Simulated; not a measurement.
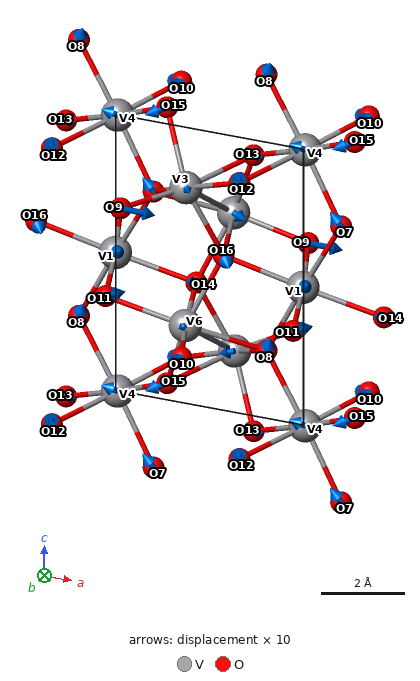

A relaxation of crystalline V$_{3}$O$_{5}$ (built on the database_9 type) (coarse preliminary run). The starting structure is drawn; blue arrows show the displacements (the part carried along by the change of the cell is left out), magnified 10 times.

The picture is a ball-and-stick view of the cell of the calculation, seen along the b axis.

Case: structure listed in a database for this formula (Cc, No. 9).

Theory: DFT r2SCAN, scalar-relativistic, plane waves, PAW. Set-up: plane-wave cutoff 500 eV; k-point mesh 4 × 4 × 4; occupations gaussian; smearing width 0.1 eV; collinear spin; cell and atoms relaxed; force threshold 0.04 eV/Å; at most 70 steps.

Atoms of which element are displaced furthest, and by how much?

Oxygen: up to 0.092 Å, against 0.045 Å for vanadium.

What happened in the run?

After 5 accepted moves (7 points after the start) the energy has fallen by 41.9 meV per atom. The largest force component goes from 0.36 to 0.022 eV/Å. Pressure: −12.74 GPa at the start and 0.06 GPa at the end. The line search rejected the trial step at point 4 of the run, counted from 0. The SCF was repeated once at an unchanged geometry on a basis and grid sized afresh for the cell, which shifted the energy by 0.6 meV per atom at most. The largest moves relative to the cell, 0.092 Å, are those of O atoms. Largest moves by element: O 0.092 Å, V 0.045 Å. The drawn cell changes as follows: a 5.196 → 4.968 Å (−4.4 %), b 5.714 → 5.598 Å (−2.0 %), c 7.109 → 7.004 Å (−1.5 %), α 109.7° → 109.8°, γ 117.0° → 116.3°; the volume changes by −7.2 %. Among the contacts that change: V–V 3.079 → 2.932 Å, O–V 2.062 → 1.931 Å, O–V 1.939 → 1.820 Å, V–V 3.054 → 2.935 Å. Bond angles that change, for instance: V–O–V 102.0° → 97.0°, O–V–O 97.2° → 92.7°, O–V–O 83.1° → 87.2°. The space group (tolerance 0.01 Å) goes from Cc (No. 9) to C2/c (No. 15).

Run time: the r2SCAN cell relaxation behind this (16 atoms in its input) needed 12 min on 4 threads of Intel Xeon Platinum 8375C (Ice Lake), with a peak memory of 1.8 GiB. Command: `dft run input.yaml --threads 4 --pin off --max-ram 10240MiB --backend cpu --events-out ev --progress --plain --runs-dir out`. The host was shared, so the time is rough. The program was a development build.
